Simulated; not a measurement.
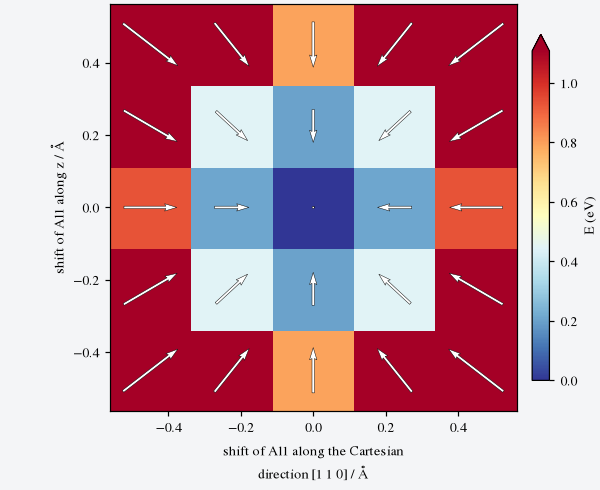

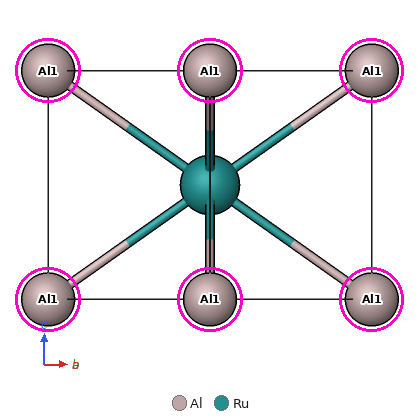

Energy landscape of AlRu (Pm-3m, No. 221; 2 atoms in the cell). Atom Al1 is moved over a plane while all other atoms and the cell stay fixed (its periodic images move with it) (x, y and z along the cube axes). The first coordinate is: shift of Al1 along the Cartesian direction [1 1 0]; the second: shift of Al1 along z. The grid has 5 × 5 points; 9 points were computed and 16 follow by symmetry. Points are written as (first, second). All energies are given in eV per cell relative to the lowest grid point. Theory: DFT PBEsol, scalar-relativistic, plane waves, PAW. Settings: cutoff 420 eV, k-mesh 20×20×20, gaussian smearing 0.15 eV, no spin polarisation.

Drawn: one coloured cell a grid point, arrows along the force (downhill), their lengths compressed, one colour for all values above the top of the scale. The second picture is the structure at the lowest point

**Describe this landscape.**

The lowest grid point is at (0.000 Å, 0.000 Å). No other kind of well shows on this grid. The highest grid point, (−0.450 Å, −0.450 Å), lies 2.36 eV above the lowest. Near the minimum the well is nearly round, with a curvature of about 8 eV/Å².

Grid values (eV):

```csv
"second ↓, first →",−0.450,−0.225,0.000,0.225,0.450
0.450,2.36,1.14,0.79,1.14,2.36
0.225,1.29,0.45,0.20,0.45,1.29
0.000,0.93,0.21,0.00,0.21,0.93
−0.225,1.29,0.45,0.20,0.45,1.29
−0.450,2.36,1.14,0.79,1.14,2.36
```
